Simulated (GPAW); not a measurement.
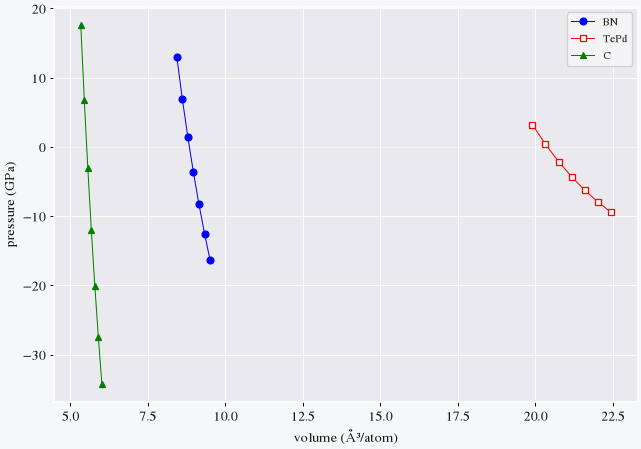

Calculation (GPAW 26.7.0): PAW DFT in plane waves, on a grid or in atomic orbitals, no spin polarisation; energies at scaled volumes of the given cell, shape and fractions fixed, counted from the fit's minimum, third-order Birch-Murnaghan fit. Level: LDA.

| setting | value |
| --- | --- |
| occupations | Fermi–Dirac |
| smearing width | 0.05 eV |
| potentials | PAW data sets made by gpaw setup for the functional |

Figure. Pressure against volume, with one curve for each compound, for BN, C and TePd (all in space group P6_3/mmc (No. 194)).

Settings that differ: BN: wave cutoff 800 eV, k mesh 9×9×3; TePd: wave cutoff 600 eV, k mesh 5×5×4; C: wave cutoff 800 eV, k mesh 9×9×5.

The fitted equilibrium volumes, smallest first, are C 5.533, BN 8.871, TePd 20.387 Å³/atom. The fitted bulk moduli, smallest first, are TePd 125.9, BN 252.5, C 468.1 GPa. For BN, the pressure falls from 13.05 GPa at volume 8.4286 Å³/atom to −16.37 GPa at 9.5046 Å³/atom, and changes sign near 8.84 Å³/atom. For TePd, the pressure falls from 3.22 GPa at volume 19.90 Å³/atom to −9.45 GPa at 22.44 Å³/atom, and changes sign near 20.39 Å³/atom. For C, the pressure falls from 17.65 GPa at volume 5.3318 Å³/atom to −34.19 GPa at 6.0124 Å³/atom, and changes sign near 5.52 Å³/atom.

Note: the atomic fractions, and in a volume scan the shape, are frozen while scaling, which makes layered, chain and framework solids too stiff.

Cost: 3 timed runs behind this (LDA equation of state; inputs of 4 atoms) took 2.2 to 4.8 min of wall time each, on one thread of Arm Neoverse V1. The hosts were shared, so the times are rough.
